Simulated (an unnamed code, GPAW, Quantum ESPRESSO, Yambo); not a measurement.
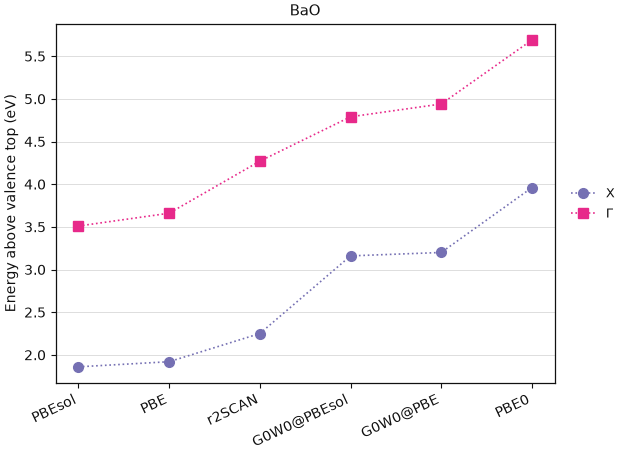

Lowest conduction level at each named k point, counted from the valence-band top at X, by several methods on one cell of rocksalt BaO, space group Fm-3m, 2 atoms in the primitive cell; cubic a = 5.500 Å. All runs are without spin-orbit coupling and carry no moments. The cell is at 4 GPa in PBE.

Does G0W0@PBE shift these levels rigidly from PBE?

Answer. The shifts are +1.28 eV at X and +1.28 eV at Γ: a spread of 0.00 eV on a mean of 1.28 eV, so one shift describes them well.

How do the methods rank at X?

Answer. From low to high: PBEsol 1.86, PBE 1.92, r2SCAN 2.25, G0W0@PBEsol 3.16, G0W0@PBE 3.20, PBE0 3.96 eV. Too close to rank are PBEsol against PBE (different programs, potentials and cutoffs) and G0W0@PBEsol against G0W0@PBE (different programs, potentials, meshes, cutoffs and GW settings).

Do the methods agree on which of these conduction levels is lowest?

Answer. Yes: all put it at X.

| method | program | X (eV) | Γ (eV) |
| --- | --- | --- | --- |
| PBEsol | unnamed-code LAPW | 1.86 | 3.51 |
| PBE | GPAW | 1.92 | 3.66 |
| r2SCAN | GPAW | 2.25 | 4.27 |
| G0W0@PBEsol | Yambo | 3.16 | 4.79 |
| G0W0@PBE | GPAW | 3.20 | 4.94 |
| PBE0 | Quantum ESPRESSO | 3.96 | 5.69 |

Settings. PBEsol: all-electron LAPW, 8×8×8 k mesh, Fermi-Dirac smearing of 0.05 eV (unnamed code). PBE: GPAW PAW data sets (gpaw-data 1.2.1), 8×8×8 k mesh, 800 eV cutoff, Fermi-Dirac smearing of 0.05 eV (GPAW 26.7.0). r2SCAN: GPAW PAW data sets (gpaw-data 1.2.1), 8×8×8 k mesh, 800 eV cutoff, Fermi-Dirac smearing of 0.05 eV (GPAW). G0W0@PBEsol: PBEsol, PseudoDojo 0.4.1 SR PBEsol standard, 4×4×4 k mesh, 1143 eV cutoff, fixed occupations (Yambo), G0W0 with frequency dependence of W plasmon pole, bands in the response 158, bands in the self-energy 158, cutoff of the response matrix 12 Ry and cutoff of exchange and Vxc 84 Ry. G0W0@PBE: PBE, GPAW PAW data sets (gpaw-data 1.2.1), 6×6×6 k mesh, 600 eV cutoff, Fermi-Dirac smearing of 0.001 eV (GPAW), G0W0 with response cutoff 150 eV, frequency model plasmon pole and response bands 173, extrapolated in the response cutoff. PBE0: SG15 PBE 1.2, 6×6×6 k mesh, 1197 eV cutoff, fixed occupations (Quantum ESPRESSO 7.5).

These are six of the 18 methods that were run on this cell. Runs that lie over 0.07 eV from the median of the programs for their method weren't drawn. The runs come from different programs and meshes, which adds differences of its own. Spin-orbit coupling is left out, which matters for Ba. LDA, GGA and most meta-GGA functionals understate gaps. r2SCAN: the PAW data sets were made with another functional. G0W0@PBEsol: the k mesh is coarse, so the values aren't converged. G0W0@PBEsol: this release of the barium file is off. G0W0@PBE: the quasiparticle gap is taken among the few k points that were corrected. G0W0@PBE: the long-wavelength limit can be off by a per cent or two. G0W0@PBE: the k mesh is thin for GW. PBE0: the potentials were made for another functional. PBE0: the k mesh is thin for exact exchange. The GW runs differ in bands or cutoffs. The GW values that aren't extrapolated fall short of the basis limit.

Cost: PBEsol band structure in the unnamed code, 6 s on one thread. The hosts were shared with other jobs. The unnamed code was a development build.
